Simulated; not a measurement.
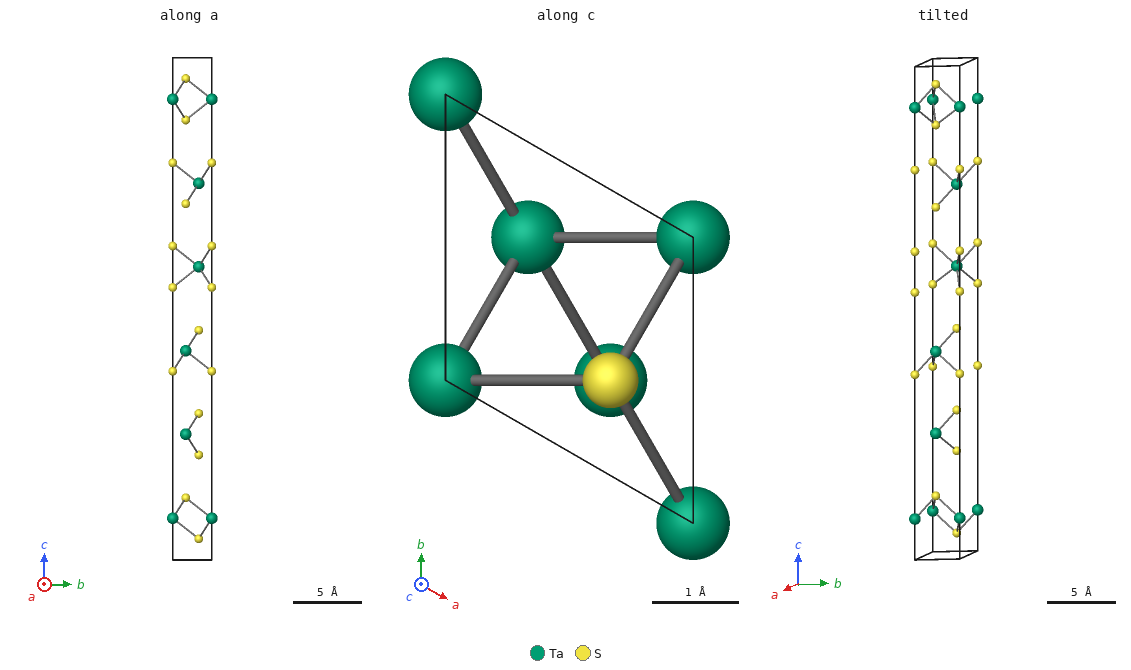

A ball-and-stick rendering, viewed along the a axis, along the c axis and slightly off an axis. The frame is the conventional unit cell; atoms at its boundary are shown with their periodic copies.

Contacts drawn as bonds: S–Ta up to 3.12 Å (cut-off distances).

> Find the formula by counting the atoms in the cell.

TaS2. The cell holds 6 Ta, 12 S, counting shared atoms by their share.

> What is the Hermann-Mauguin symbol of the space group?

R3m (No. 160).

> To which atoms is each S bonded?

Each S has three Ta in a trigonal pyramidal arrangement at about 2.5 Å.

The cell started as a structure listed in the Materials Project. Earlier steps of the study may have refined or changed the cell and positions. It was run through an electronic-structure code as a DFT input.

Time and hardware: the PBE+D3(BJ) single point behind this (6 atoms in its input) took 1.7 min (wall time) on one thread of Arm Neoverse V1. The host was shared, so the time is rough. The program was a development build.
